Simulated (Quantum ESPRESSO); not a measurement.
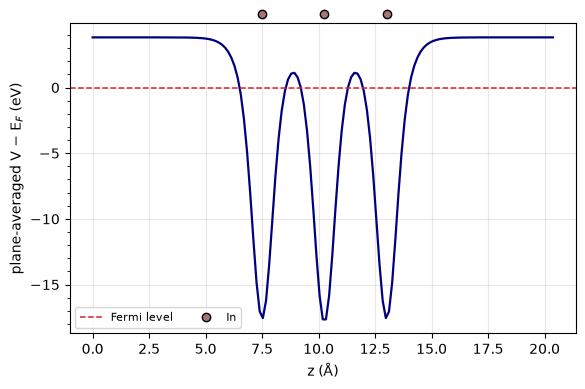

The picture shows: In (slab). Plane average of the electrostatic potential energy of an electron across the slab. Circles mark the heights of the atoms.

Method: Quantum ESPRESSO, Kohn-Sham DFT of a periodic cell, PBE, PseudoDojo 0.4.1 SR PBE standard.

Core electrons are replaced by pseudopotentials, and the valence fields are smoothed inside the atomic spheres.

```yaml
crystal:
  lattice:
    - [3.33548, 0.00000, 0.00000]
    - [-1.66774, 2.88861, 0.00000]
    - [0.00000, 0.00000, 20.50914]
  atoms:
    - { symbol: In, position: [0.33333, 0.66667, 0.36569] }
    - { symbol: In, position: [0.66667, 0.33333, 0.50000] }
    - { symbol: In, position: [0.33333, 0.66667, 0.63431] }
```

Q: How far above the Fermi level of the calculation is the vacuum level?

A: 3.8 eV.

Q: How thick is the slab, and how wide the vacuum?

A: The outermost nuclei are 5.5 Å apart, in 3 atomic planes; the rest of the cell's height, 15.0 Å, is vacuum.

The Quantum ESPRESSO run behind this took 80 s (wall time) on 2 MPI ranks of Arm Neoverse V1. The host was shared with other jobs. The version of Quantum ESPRESSO was 7.5.
